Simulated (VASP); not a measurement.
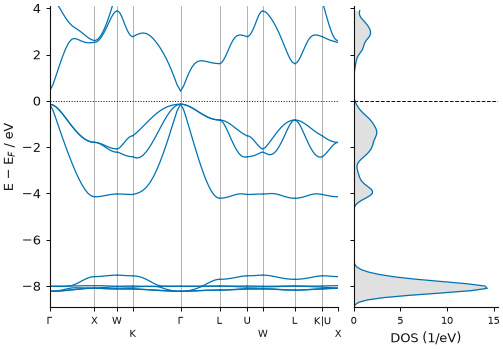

Band structure and density of states. Energies are counted from the Fermi level. The DOS curve is built from the levels of the k mesh with Gaussians 0.55 eV wide, which also blur the band edges; ripples of that width can come from the mesh.

Q: What lattice type does the k path imply?

A: A face-centred cubic lattice: the path Γ–X–W–K–Γ–L–U–W–L–K|U–X runs through the special points of its Brillouin zone.

Input of the run:

POSCAR:
```
CdTe                                    
1.0
    0.0000000000      3.3124596845      3.3124596845
    3.3124596845      0.0000000000      3.3124596845
    3.3124596845      3.3124596845     -0.0000000000
  Cd              Te            
     1     1
Direct
     1.0000000000000000    1.0000000000000000    0.0000000000000000
     0.2500000000000000    0.2500000000000000    0.2500000000000000
```

INCAR.step1:
```
PREC     = Accurate       # precision mode
ENCUT    = 520            # plane-wave cutoff, eV
EDIFF    = 1E-7           # SCF threshold, eV
ISMEAR   = 0              # smearing method
SIGMA    = 0.02           # smearing width, eV
LREAL    = False          # projectors in reciprocal space
LASPH    = True           # aspherical terms in the spheres
NELM     = 100            # most SCF steps
ALGO     = Normal         # electronic algorithm
ISIF     = 2              # what is computed and relaxed
LWAVE    = False          # write WAVECAR
LCHARG   = True           # write CHGCAR
GGA      = PE             # functional
```

KPOINTS.step1:
```
Automatic mesh
0
Gamma
  8 8 8
```

INCAR.step2:
```
PREC     = Accurate       # precision mode
ENCUT    = 520            # plane-wave cutoff, eV
EDIFF    = 1E-7           # SCF threshold, eV
ISMEAR   = 0              # smearing method
SIGMA    = 0.05           # smearing width, eV
LREAL    = False          # projectors in reciprocal space
LASPH    = True           # aspherical terms in the spheres
NELM     = 100            # most SCF steps
ALGO     = Normal         # electronic algorithm
ISIF     = 2              # what is computed and relaxed
LWAVE    = False          # write WAVECAR
LCHARG   = False          # write CHGCAR
GGA      = PE             # functional
ICHARG   = 11             # starting density
```

KPOINTS.step2:
```
path GXWKGLUWLK,UX
15
line-mode
reciprocal
 0.0000000000  0.0000000000  0.0000000000  G
 0.5000000000  0.0000000000  0.5000000000  X

 0.5000000000  0.0000000000  0.5000000000  X
 0.5000000000  0.2500000000  0.7500000000  W

 0.5000000000  0.2500000000  0.7500000000  W
 0.3750000000  0.3750000000  0.7500000000  K

 0.3750000000  0.3750000000  0.7500000000  K
 0.0000000000  0.0000000000  0.0000000000  G

 0.0000000000  0.0000000000  0.0000000000  G
 0.5000000000  0.5000000000  0.5000000000  L

 0.5000000000  0.5000000000  0.5000000000  L
 0.6250000000  0.2500000000  0.6250000000  U

 0.6250000000  0.2500000000  0.6250000000  U
 0.5000000000  0.2500000000  0.7500000000  W

 0.5000000000  0.2500000000  0.7500000000  W
 0.5000000000  0.5000000000  0.5000000000  L

 0.5000000000  0.5000000000  0.5000000000  L
 0.3750000000  0.3750000000  0.7500000000  K

 0.6250000000  0.2500000000  0.6250000000  U
 0.5000000000  0.0000000000  0.5000000000  X
```

System: zincblende CdTe, space group F-43m, 2 atoms in the primitive cell.

VASP 6.6.1; PBE, VASP PAW PBE potentials, release 64 (Cd, Te), no spin polarisation, no spin-orbit coupling, 8×8×8 k mesh, 520 eV cutoff.

Q: What does the band structure say about the gap?

A: The material is gapped. The gap along this path is 0.57 eV and direct: both edges lie at Γ.

Q: What are the direct gaps at X, Γ and U?

A: The direct gaps are 4.32 eV at X, 0.57 eV at Γ and 4.28 eV at U.

Q: How much do the top valence band and the lowest conduction band disperse along the path?

A: The top valence band spans 1.9 eV and the lowest conduction band 3.4 eV.

Q: Where is the tallest peak of the filled states in the window?

A: Within the window shown, the tallest peak of the filled states lies 8.0 eV under the valence-band top, at about 14 states per eV and cell.

Spin-orbit coupling is left out, which matters for Te. LDA, GGA and most meta-GGA functionals understate gaps. The cell was derived from a database entry in an earlier step, so it needn't be the measured one.

Cost: the PBE band structure behind this (2 atoms in its input) took 2.1 min on one MPI rank of Intel Xeon Platinum 8488C (Sapphire Rapids). Launch command: `mpirun -np 1 vasp_std > vasp.out`. The host was shared with other jobs.
